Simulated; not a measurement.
```yaml
crystal:
  lattice:
    - [9.39000, 0.00000, 0.00000]
    - [0.00000, 2.83300, 0.00000]
    - [0.00000, 0.00000, 4.37400]
  atoms:
    - { symbol: Al, position: [0.85580, 0.25000, 0.04520] }
    - { symbol: Al, position: [0.14420, 0.75000, 0.95480] }
    - { symbol: Al, position: [0.64420, 0.75000, 0.54520] }
    - { symbol: Al, position: [0.35580, 0.25000, 0.45480] }
    - { symbol: H, position: [0.10000, 0.25000, 0.40000] }
    - { symbol: H, position: [0.90000, 0.75000, 0.60000] }
    - { symbol: H, position: [0.40000, 0.75000, 0.90000] }
    - { symbol: H, position: [0.60000, 0.25000, 0.10000] }
    - { symbol: O, position: [0.19940, 0.25000, 0.71040] }
    - { symbol: O, position: [0.80060, 0.75000, 0.28960] }
    - { symbol: O, position: [0.30060, 0.75000, 0.21040] }
    - { symbol: O, position: [0.69940, 0.25000, 0.78960] }
    - { symbol: O, position: [0.05360, 0.25000, 0.19900] }
    - { symbol: O, position: [0.94640, 0.75000, 0.80100] }
    - { symbol: O, position: [0.44640, 0.75000, 0.69900] }
    - { symbol: O, position: [0.55360, 0.25000, 0.30100] }
```

Space group Pnma; not relaxed (largest force 1.2 eV/Å); computed pressure about 10 GPa in this cell.

The calculation used an electronic-structure code, DFT, PBE, plane-wave PAW, default files, scalar-relativistic, frozen cores.

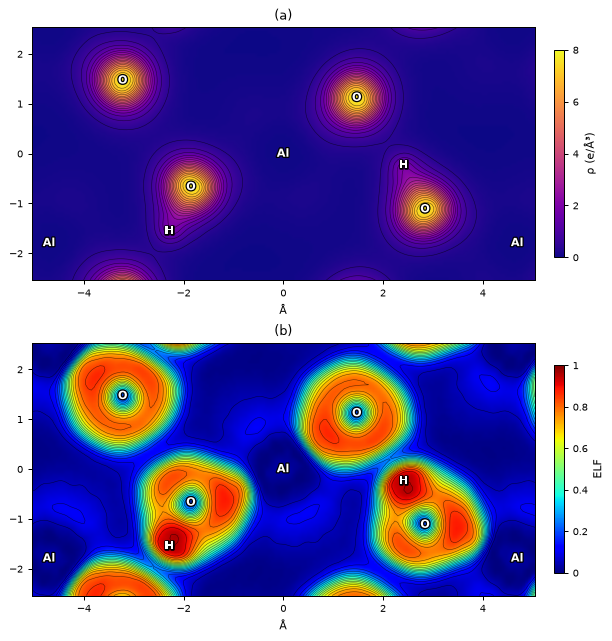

AlHO₂. (a) valence pseudo-density; (b) ELF on the (010) plane of the conventional cell.

Read the bonding off the picture.

Answer. Atoms in the plane: Al, H and O.
O–H (0.98 Å): ρ is about 3.8 e/Å³ halfway; the ELF climbs to about 0.95 towards the hydrogen, as it does in any bond to H; an ordinary covalent bond to hydrogen.
Al–O (1.85 Å): ρ at the midpoint is about 0.66 e/Å³; the ELF peaks at about 0.85 in the valence shell of O, 0.7 Å from its nucleus, and is about 0.85 at the midpoint.
Al–O (1.98 Å): the density is about 0.48 e/Å³ at the midpoint; the ELF peaks at about 0.90 in the valence shell of O, 0.7 Å from its nucleus, and is about 0.80 at the midpoint.
Between the atoms the lowest density in this plane is 0.03 e/Å³.

Metal or insulator at this level of theory?

Answer. It is gapped, with a Kohn–Sham gap of 6.0 eV on the k-point mesh, an upper bound to the gap of this method.

Cost: the run behind this (16 atoms in its input) took 17 s on one thread of Intel Xeon Platinum 8259CL (Skylake/Cascade Lake), with a peak memory of 0.52 GiB. Launch command: `dft run input.yaml --threads 1 --pin off --max-ram 3072MiB --backend cpu --events-out ev --progress --plain --runs-dir out`. The host was shared with other jobs. The program was a development build.
